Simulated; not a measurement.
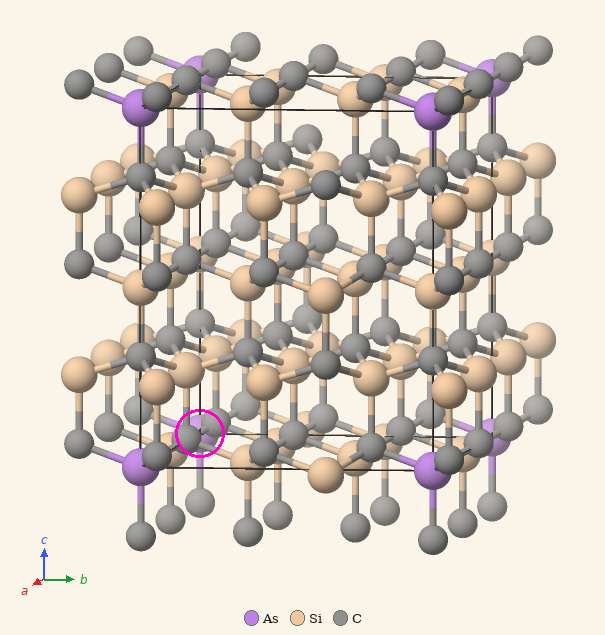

Ball-and-stick representation of a periodic structure, projected slightly off an axis. One cell (the run's own, in a reduced setting) is framed, with atoms on its boundary repeated. Atoms outside the box are added where they are bonded to one inside.

Sticks join As–C up to 2.26 Å, C–Si up to 2.17 Å (cut-off distances).

The composition is Si23AsC24.

Q: To which atoms is each Si bonded?

A: Four C in a tetrahedral arrangement.

Q: What is the topology of the bonding, in broad terms?

A: The bonds build a three-dimensional framework.

The cell started as a structure as deposited in the Crystallography Open Database, repeated into a supercell with a point defect put in. Earlier steps of the study may have refined or changed the cell and positions. An electronic-structure calculation with the program was run on it.

At this level of theory the cell isn't at rest (compressed, at 6 GPa and force components up to 1.2 eV/Å), so its distances can differ from those at equilibrium, the more so the softer the solid.

The run behind this (48 atoms in its input) took 3.3 min (wall time) on one thread of Arm Neoverse V1, with a peak memory of 1.3 GiB. Launch command: `dft run input.yaml --threads 1 --pin off --max-ram 3072MiB --backend cpu --events-out ev --progress --plain --runs-dir out`. The host was shared, and the program was a development build.
